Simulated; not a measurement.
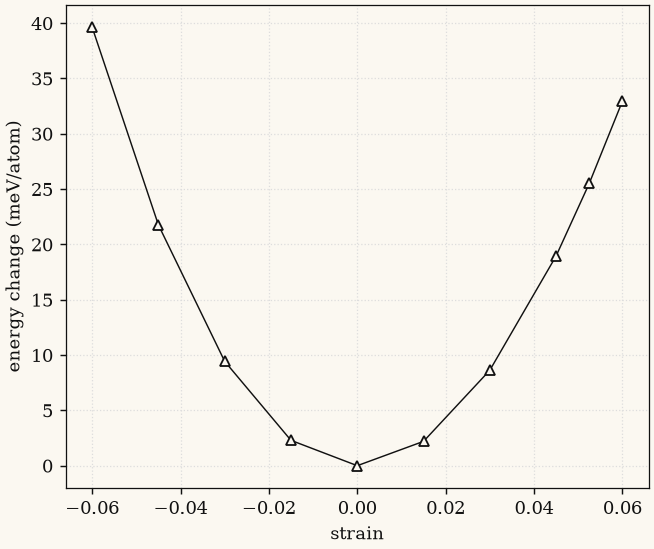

The figure shows the energy change against strain for MgO, space group P-6m2 (No. 187).

The given structure:
```xyz
2
Lattice="2.9377 0.0000 0.0000 -1.4689 2.5441 0.0000 0.0000 0.0000 2.6798" Properties=species:S:1:pos:R:3 pbc="T T T"
Mg    0.0000    0.0000    0.0000
O     0.0000    1.6961    1.3399
```

Method: homogeneous strain of a crystal along one Voigt pattern with engineering shear, fractional coordinates fixed, by plane-wave density functional theory with PAW datasets, free energies less that of the undisturbed cell, pressure positive in compression; scalar-relativistic. Level: PBE, no spin polarisation.

```tsv
setting	value
wave cutoff	420 eV
k mesh	12×12×8
occupations	Gaussian
smearing width	0.05 eV
k shift	(0, 0, 0) (mesh steps)
start	relaxed
strain pattern	(0, 1, 0, 0, 0, 0) (xx yy zz yz xz xy with engineering shear)
```

From this curve and the settings, what does the calculation give for the tensile stress summed over the strain pattern, pressure and gap on the k mesh at the same points?

The tensile stress summed over the strain pattern rises from −22.2 GPa at strain −0.0600 to 16.8 GPa at 0.0600, and changes sign near 0.000. The pressure falls from 9.3 GPa at strain −0.0600 to −6.3 GPa at 0.0600, and changes sign near 0.000. The gap on the k mesh stays open and runs from 3.254 eV at strain −0.0600 to 2.401 eV at 0.0600.

| strain | tensile stress summed over the strain pattern (GPa) | pressure (GPa) | gap on the k mesh (eV) |
| --- | --- | --- | --- |
| −0.0600 | −22.2 | 9.3 | 3.254 |
| −0.0450 | −16.0 | 6.6 | 3.229 |
| −0.0300 | −10.3 | 4.2 | 3.197 |
| −0.0150 | −5.0 | 2.0 | 3.159 |
| 0.0000 | 0.0 | 0.0 | 3.021 |
| 0.0150 | 4.7 | −1.8 | 2.869 |
| 0.0300 | 9.0 | −3.5 | 2.716 |
| 0.0450 | 13.0 | −4.9 | 2.560 |
| 0.0525 | 14.9 | −5.6 | 2.481 |
| 0.0600 | 16.8 | −6.3 | 2.401 |

Run times: 10 of the runs behind this (PBE single point; inputs of 2 atoms) needed 1 to 3.4 s of wall time each (median 2.3 s), on one thread of Intel Xeon 6975P-C (Granite Rapids). Launch command: `dft run input.yaml --threads 1 --pin off --max-ram 2560MiB --backend cpu --events-out ev --progress --plain --runs-dir out`. The hosts were shared, and the program was a development build.
